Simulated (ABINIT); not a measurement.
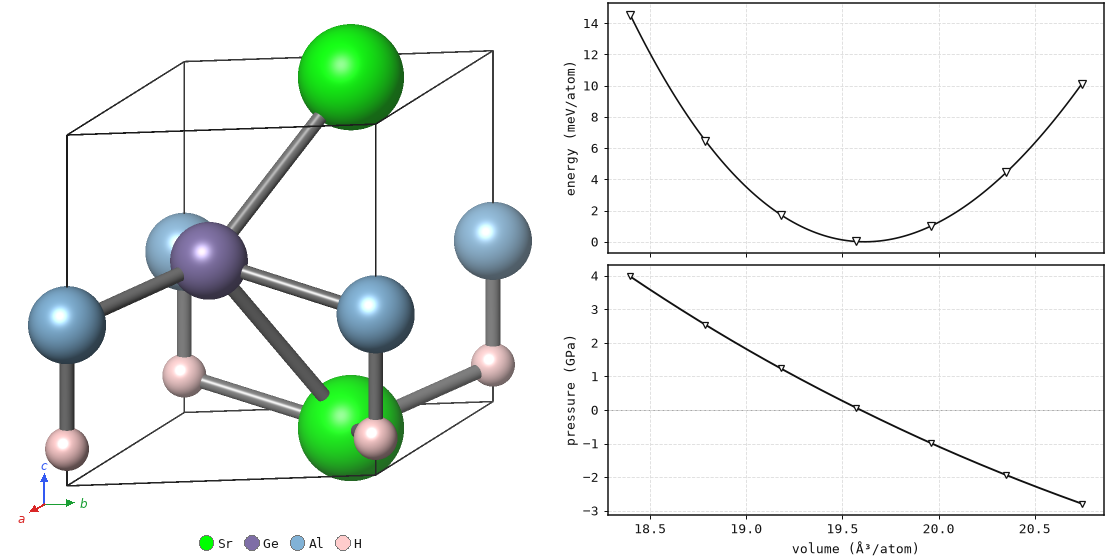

Calculation (ABINIT 10.8.3): plane-wave DFT, no spin polarisation; energies at scaled volumes of the given cell, shape and fractions fixed, counted from the fit's minimum, third-order Birch-Murnaghan fit. Level: PBE.

```csv
setting,value
k mesh,7×7×6
occupations,Fermi–Dirac
smearing width,0.05 eV
potentials,JTH PAW PBE v2.0
wave cutoff,680.3 eV
program settings,ecut fine grid 1278.94 eV
```

The given structure:
```
Sr Ge Al H
1.0
     4.26579    0.00000    0.00000
    -2.13290    3.69428    0.00000
     0.00000    0.00000    4.96727
Sr Ge Al H
1 1 1 1
Cartesian
  0.0000 2.4629 0.0229
  2.1329 1.2314 2.7881
  0.0000 0.0000 2.2753
  0.0000 0.0000 0.5228
```

Caption: Energy and pressure against volume for SrAlGeH, space group P3m1 (No. 156). The conventional cell is drawn beside the plot.

A third-order Birch–Murnaghan fit gives V0 = 19.62 Å³/atom, B0 = 55 GPa and B′ = 4.2. The energy is 14.55 meV/atom at volume 18.40 Å³/atom and 10.11 meV/atom at 20.74 Å³/atom; the lowest computed point is at volume 19.57 Å³/atom (0.02 meV/atom), in a single well. The pressure falls from 3.98 GPa at volume 18.40 Å³/atom to −2.79 GPa at 20.74 Å³/atom, and changes sign near 19.60 Å³/atom.

Caveats: pressures at fixed basis lie under the slope of the energies; the atomic fractions, and in a volume scan the shape, are frozen while scaling, which makes layered, chain and framework solids too stiff.

Time and hardware: the PBE equation of state behind this (4 atoms in its input) took 7.6 min of wall time on one thread of Arm Neoverse V2. The command was `abinit run.abi > log 2>&1`. The host was shared with other jobs.
